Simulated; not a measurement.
Single-point calculation, with input and output: In$_{3}$As$_{3}$H$_{2}$ (part 2 of 2)

Continued. System: In$_{3}$As$_{3}$H$_{2}$ (slab, 16 atoms in the cell). Method: DFT PBE+D3(BJ), scalar-relativistic, plane waves, PAW, no spin polarisation; cutoff 420 eV, 2×3×1 k-mesh, Gaussian smearing of 0.1 eV. The structure derives from an entry of the Crystallography Open Database. It belongs to a series of runs on one base structure; here: the slab at its places in the relaxed adsorbed structure.

Geometry of the input (Å; fractional positions):
```
8.6439  0.0000  0.0000
0.0000  6.1121  0.0000
0.0000  0.0000  23.7508
In 0.2500  0.5000  0.3970
In 0.7500  0.5000  0.3970
As 0.5000  0.2500  0.3970
As 0.0000  0.2500  0.3970
In 0.5050  -0.0005  0.4904
In -0.0050  -0.0005  0.4904
As 0.7500  0.7330  0.4879
As 0.2500  0.7437  0.4887
In 0.7500  0.4709  0.5769
In 0.2500  0.4148  0.5602
As -0.0043  0.2050  0.5880
As 0.5043  0.2050  0.5880
H  0.2500  0.6648  0.3369
H  0.7500  0.6542  0.3350
H  0.4992  0.1009  0.3459
H  0.0008  0.1009  0.3459
```

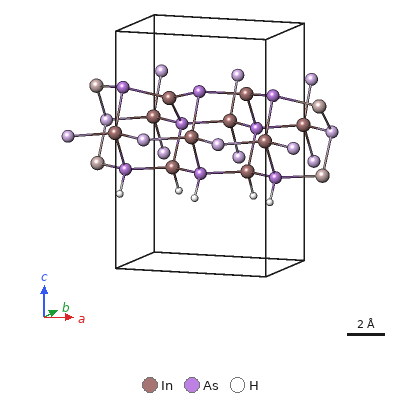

Figure 1. The structure as given in the input (ball-and-stick view of the cell of the calculation, with the vacuum cut short, seen slightly off an axis; neighbours outside the cell are drawn fainter). An atom can appear more than once, as a periodic image.

### What the program printed, continued
```
  k-point 1: bands = ["-36.4900", "-36.4899", "-36.4529", "-36.4528", "-36.4464", "-36.4463", "-36.4148", "-36.4147", "-36.4138", "-36.4135", "-36.3778", "-36.3752", "-36.3537", "-36.3461", "-36.3401", "-36.3226", "-36.3162", "-36.3094", "-36.2918", "-36.2874", "-36.1296", "-36.1294", "-36.1252", "-36.1250", "-36.0951", "-36.0950", "-36.0693", "-36.0691", "-36.0631", "-36.0630", "-16.0109", "-15.9862", "-15.9569", "-15.9122", "-15.8496", "-15.8399", "-15.8157", "-15.7955", "-15.7573", "-15.7452", "-15.7087", "-15.6799", "-15.6783", "-15.6590", "-15.6261", "-15.6169", "-15.5893", "-15.5659", "-15.5641", "-15.5609", "-15.5497", "-15.5442", "-15.5401", "-15.4940", "-15.4916", "-15.4902", "-15.4202", "-15.4151", "-15.3654", "-15.3562", "-12.5626", "-11.9752", "-11.9441", "-11.4947", "-11.4230", "-10.9938", "-7.0955", "-6.9768", "-6.7138", "-6.6618", "-6.4140", "-5.6041", "-5.3830", "-4.5368", "-4.0301", "-3.5559", "-3.4789", "-3.0937", "-3.0177", "-3.0125", "-2.7921", "-2.7764", "-2.2886", "-2.1948", "-2.0121", "-1.9599", "-0.6935", "0.0835", "0.2017", "0.6674", "0.8978", "1.2091", "1.3741", "1.8719", "2.2589", "2.2775", "2.6107", "2.8939", "3.1139", "3.2766", "3.3255", "3.4003", "3.6896", "3.6903"]
  k-point 2: bands = ["-36.4899", "-36.4899", "-36.4529", "-36.4529", "-36.4464", "-36.4463", "-36.4148", "-36.4148", "-36.4137", "-36.4137", "-36.3778", "-36.3752", "-36.3537", "-36.3461", "-36.3401", "-36.3226", "-36.3162", "-36.3094", "-36.2918", "-36.2874", "-36.1295", "-36.1295", "-36.1251", "-36.1251", "-36.0951", "-36.0950", "-36.0693", "-36.0692", "-36.0631", "-36.0631", "-16.0106", "-15.9851", "-15.9624", "-15.9039", "-15.8458", "-15.8430", "-15.8179", "-15.8099", "-15.7571", "-15.7494", "-15.7137", "-15.6850", "-15.6562", "-15.6460", "-15.6314", "-15.6256", "-15.5684", "-15.5604", "-15.5593", "-15.5529", "-15.5522", "-15.5484", "-15.5446", "-15.4989", "-15.4944", "-15.4915", "-15.4204", "-15.4146", "-15.3680", "-15.3565", "-12.4657", "-12.4450", "-11.7338", "-11.7035", "-11.0884", "-11.0463", "-6.9565", "-6.9028", "-6.6373", "-6.4446", "-5.7396", "-5.6646", "-4.7105", "-4.6598", "-4.0392", "-4.0106", "-3.6143", "-3.5852", "-3.5604", "-3.3741", "-2.8957", "-2.8390", "-2.7736", "-2.7128", "-2.0896", "-2.0369", "-0.4395", "0.5087", "0.6960", "1.0711", "1.4542", "1.4928", "1.6008", "1.7245", "2.0758", "2.1848", "2.3618", "2.4020", "2.9092", "3.0657", "3.2887", "3.3614", "3.5680", "3.6142"]
  k-point 3: bands = ["-36.4899", "-36.4899", "-36.4529", "-36.4529", "-36.4464", "-36.4463", "-36.4148", "-36.4148", "-36.4137", "-36.4137", "-36.3778", "-36.3752", "-36.3537", "-36.3461", "-36.3401", "-36.3226", "-36.3162", "-36.3094", "-36.2918", "-36.2874", "-36.1295", "-36.1295", "-36.1251", "-36.1251", "-36.0951", "-36.0950", "-36.0693", "-36.0692", "-36.0631", "-36.0631", "-16.0101", "-15.9834", "-15.9628", "-15.9048", "-15.8424", "-15.8406", "-15.8151", "-15.8044", "-15.7550", "-15.7468", "-15.7046", "-15.6801", "-15.6647", "-15.6627", "-15.6297", "-15.6288", "-15.5784", "-15.5684", "-15.5601", "-15.5556", "-15.5553", "-15.5475", "-15.5400", "-15.4985", "-15.4970", "-15.4930", "-15.4208", "-15.4138", "-15.3672", "-15.3564", "-12.3041", "-12.2935", "-11.7430", "-11.6783", "-11.2621", "-11.2398", "-7.0258", "-6.9614", "-6.4861", "-6.4763", "-5.8553", "-5.7864", "-5.0280", "-5.0278", "-3.8555", "-3.8087", "-3.6989", "-3.6831", "-3.3305", "-3.2228", "-2.8466", "-2.7836", "-2.6002", "-2.5332", "-2.0666", "-1.9955", "-0.4504", "0.5066", "0.8206", "1.0340", "1.4615", "1.5785", "1.7772", "1.9735", "2.6664", "2.6871", "2.8868", "2.9396", "3.1345", "3.1702", "3.2852", "3.4097", "3.6781", "3.7398"]
```

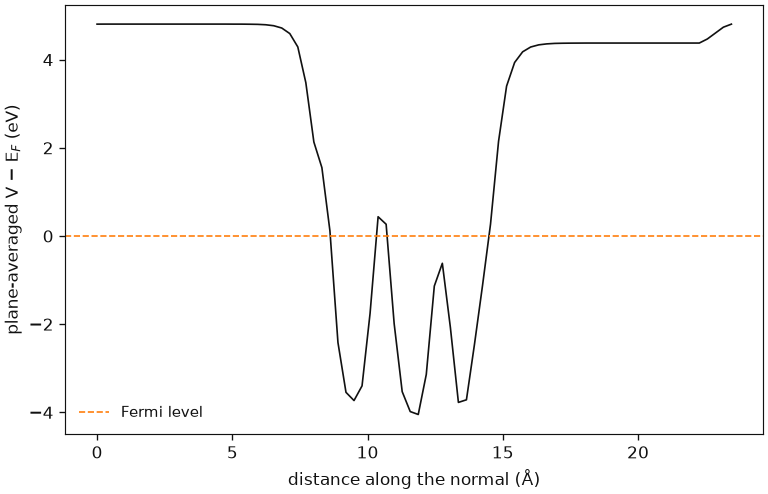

Figure 2. Plane average of the electrostatic potential energy of an electron across the cell, from the Fermi level. The vacuum level lies 4.38 eV above the Fermi level on the upper side and 4.81 eV on the lower.

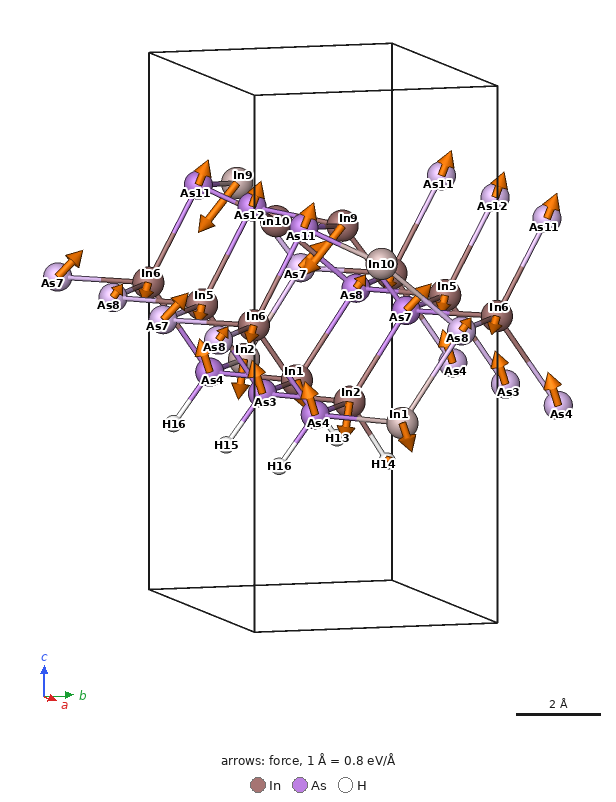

Figure 3. Forces on the atoms as orange arrows (ball-and-stick view of the cell of the calculation, with the vacuum cut short, seen slightly off an axis; neighbours outside the cell are drawn fainter; atoms are numbered from 1 in the order of the input); the smallest are left out. The largest act on In9 (1.23 eV/Å); In2 (0.81 eV/Å); As7 (0.73 eV/Å); As3, As4 (0.70 eV/Å), among others. The geometry is not a stationary point of this energy.

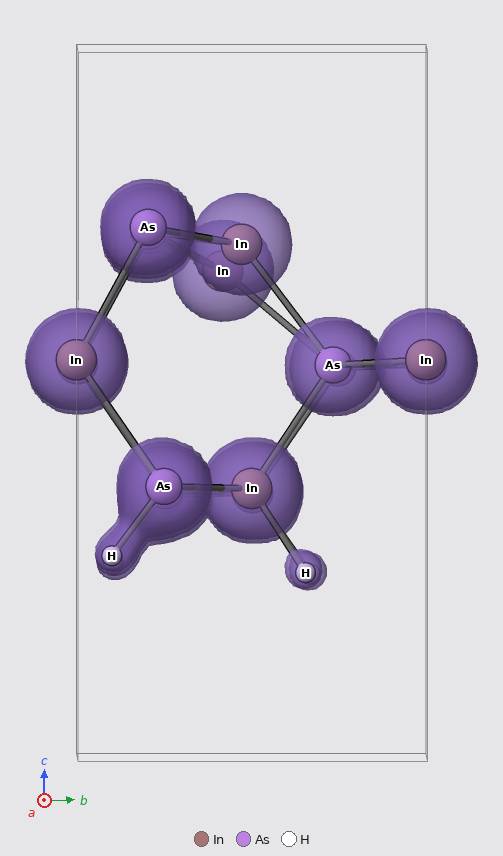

Figure 4. Isosurface of the valence electron density at 0.8 e/Å³ (purple), seen at an oblique angle. Sticks mark near contacts. At this value the density breaks into separate islands; it holds about 70 % of the electrons treated as valence (semicore included). It is pinched off along the In–H (1.75 Å), In–As (2.59 Å) and In–As (2.63 Å) contacts. On the grid the lowest density along these lines, outside the cores, is 1 e/Å³ (As–H, 1.52 Å), 0.67 e/Å³ (In–H, 1.75 Å), 0.43 e/Å³ (In–As, 2.59 Å) and 0.41 e/Å³ (In–As, 2.63 Å). The fields are those of the smooth PAW valence density.

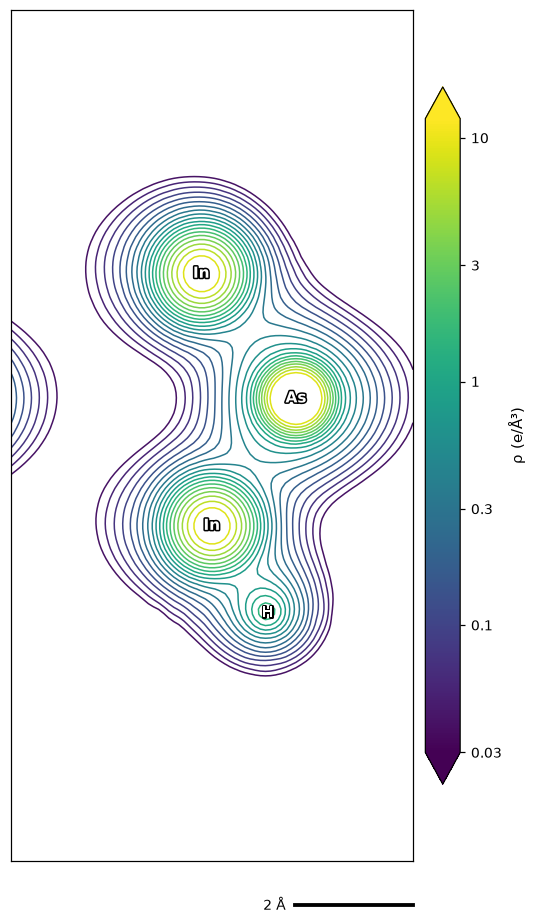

Figure 5. Valence pseudo-density on the (100) plane of the calculation cell, a cut from vacuum to vacuum. The section cuts through In, As and H sites. In–H (1.75 Å): ρ at the midpoint is about 0.97 e/Å³, with its minimum of 0.67 e/Å³ about 1.1 Å from In. In–As (2.59 Å): ρ at the midpoint is about 0.43 e/Å³. In–As (2.65 Å): ρ is about 0.4 e/Å³ halfway. In–As (2.65 Å): ρ at the midpoint is about 0.4 e/Å³. The density dies away to nearly zero in the vacuum.

### Key numbers

| quantity | value |
| --- | --- |
| outcome | converged |
| electrons treated | 172 |
| free energy | −62788.9844 eV |
| work function, top face | 4.38 eV |
| work function, bottom face | 4.81 eV |
| Fermi energy | −1.197 eV |
| gap on the k-point mesh | 0.57 eV |
| work function (upper face) | 4.38 eV |
| largest force (length of the vector) | 1.229 eV/Å |
| wall time | 7 s (CPU time 53 s) |
| peak memory | 2.3 GiB |

Hardware: 8 threads of Arm Neoverse V2. The host was shared, and the program was a development build.
